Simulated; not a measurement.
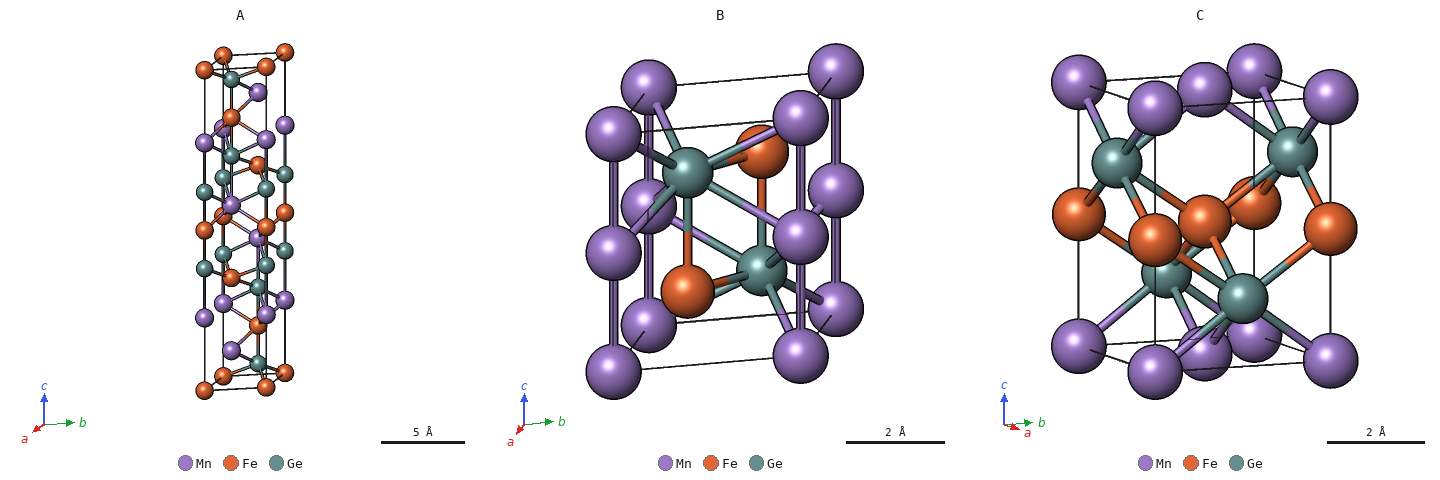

Three structures of MnFeGe, each relaxed to rest (conventional cells in solid outline, small ones repeated, each panel with its own scale). Method: DFT PBE, scalar-relativistic, plane waves, PAW, with collinear spins.

> What are the structures shown?

A: 18 atoms a cell on a rhombohedral (trigonal R) lattice, R-3m; B: ZrBeSi type, P6_3/mmc; C: 6 atoms a cell on a primitive tetragonal lattice, P4/nmm.

> Rank them by energy, lowest first.

B, then C (+245 meV/atom) and A (+391 meV/atom), energies at zero smearing.

> Collect the results in a table.

| panel | structure | E − E(lowest) (meV/atom) | volume (Å³/atom) | gap (eV) |
| --- | --- | --- | --- | --- |
| B | P6_3/mmc | 0 | 12.2 | metal |
| C | P4/nmm | 245 | 14.7 | metal |
| A | R-3m | 391 | 14.3 | metal |

Some of these may be structure types tried for this composition rather than known phases, and the most stable form need not be among them. Gaps are taken on the k-mesh, the band path or extra points of each run.

Run times: 3 timed runs behind this (inputs of 6 atoms) took 1.7 to 7.3 min of wall time each, on 1 to 4 threads of Intel Xeon 6975P-C (Granite Rapids) or Intel Xeon at 2.5 GHz (Skylake/Cascade Lake). The hosts were shared, and the program was a development build.
